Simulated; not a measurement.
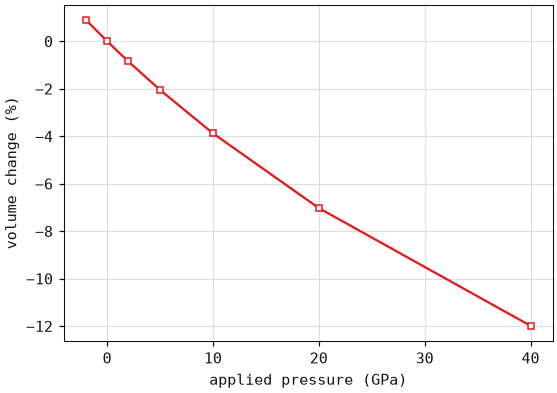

The figure shows the volume change against applied pressure for ScPt₃, space group Pm-3m (No. 221).

Starting cell:
```
Sc Pt
1.0
     3.95140    0.00000    0.00000
     0.00000    3.95140    0.00000
     0.00000    0.00000    3.95140
Sc Pt
1 3
Cartesian
  0.0000 0.0000 0.0000
  0.0000 1.9757 1.9757
  1.9757 0.0000 1.9757
  1.9757 1.9757 0.0000
```

Method: volume, enthalpy and cell of a crystal along a series of hydrostatic pressures at zero temperature, keeping its symmetry; changes are against the given cell; the k mesh follows the cell and the gap; plane waves with PAW datasets, Γ-centred k mesh; energies extrapolated to zero smearing. Level: PBEsol, no spin polarisation.

| setting | value |
| --- | --- |
| wave cutoff | 420 eV |
| occupations | Gaussian |
| k mesh at zero pressure | 10×10×10 |
| smearing width at zero pressure | 0.1 eV |

From this curve and the settings, what does the calculation give for the change of a and enthalpy change at the same points?

The change of a falls from 0.30 % at applied pressure −2 GPa to −4.17 % at 40 GPa. The enthalpy change rises from −0.19 eV/atom at applied pressure −2 GPa to 3.60 eV/atom at 40 GPa.

```tsv
applied pressure (GPa)	change of a (%)	enthalpy change (eV/atom)
-2	0.30	-0.19
0	0.00	0.00
2	-0.28	0.19
5	-0.69	0.48
10	-1.31	0.94
20	-2.40	1.85
40	-4.17	3.60
```

Cost: 7 timed runs behind this (inputs of 4 atoms) took 6.6 to 34 s of wall time each (median 9.2 s), on one thread of AMD EPYC 9R45 (Zen 5) or Arm Neoverse V1. Of these: PBEsol cell relaxation, 34 s. Launch command of the longest: `dft run input.yaml --threads 1 --pin off --max-ram 3072MiB --backend cpu --events-out ev --progress --plain --runs-dir out`. The hosts were shared with other jobs. The program was a development build.
